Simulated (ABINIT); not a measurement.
System: PtRh, space group R-3m (No. 166).

Starting cell:
```cif
data_structure
_symmetry_space_group_name_H-M 'P 1'
_symmetry_Int_Tables_number 1
_cell_length_a 4.7477
_cell_length_b 4.7477
_cell_length_c 4.7477
_cell_angle_alpha 33.551
_cell_angle_beta 33.551
_cell_angle_gamma 33.551
_cell_volume 29.11
loop_
_atom_site_label
_atom_site_type_symbol
_atom_site_fract_x
_atom_site_fract_y
_atom_site_fract_z
_atom_site_occupancy
Pt1 Pt 0.00000 0.00000 0.00000 1
Rh1 Rh 0.50000 0.50000 0.50000 1
```

How it was computed, with ABINIT 10.8.3: plane-wave DFT, no spin polarisation; energies at scaled volumes of the given cell, shape and fractions fixed, counted from the fit's minimum, third-order Birch-Murnaghan fit. Level: PBE.

- k mesh: 11×11×11
- occupations: Fermi–Dirac
- smearing width: 0.05 eV
- potentials: JTH PAW PBE v2.0
- wave cutoff: 435.4 eV
- program settings: ecut fine grid 870.764 eV

Describe the result: the energy and pressure against volume. The volume takes the values 13.68, 13.97, 14.27, 14.56, 14.85, 15.14, 15.43 Å³/atom.

A third-order Birch–Murnaghan fit gives V0 = 14.89 Å³/atom, B0 = 253 GPa and B′ = 5.3. The energy is 91.74 meV/atom at volume 13.68 Å³/atom and 14.50 meV/atom at 15.43 Å³/atom; the lowest computed point is at volume 14.85 Å³/atom (0.08 meV/atom), in a single well. The pressure falls from 26.34 GPa at volume 13.68 Å³/atom to −8.46 GPa at 15.43 Å³/atom, and changes sign near 14.87 Å³/atom.

```csv
volume (Å³/atom),energy (meV/atom),pressure (GPa)
13.68,91.74,26.34
13.97,50.46,18.61
14.27,22.42,11.79
14.56,6.06,5.76
14.85,0.08,0.40
15.14,3.26,-4.31
15.43,14.50,-8.46
```

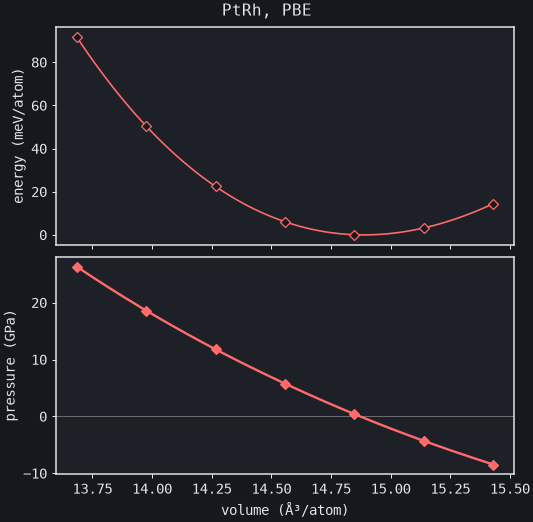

Note: pressures at fixed basis lie under the slope of the energies; spin-orbit coupling left out, heavy elements; shape and atomic fractions are frozen while scaling, which makes layered, chain and framework solids too stiff.

Time and hardware: a run of the PBE equation of state behind this (2 atoms in its input) took 19 min of wall time on one thread of Arm Neoverse V1. The command was `abinit run.abi > log 2>&1`. The host was shared with other jobs.
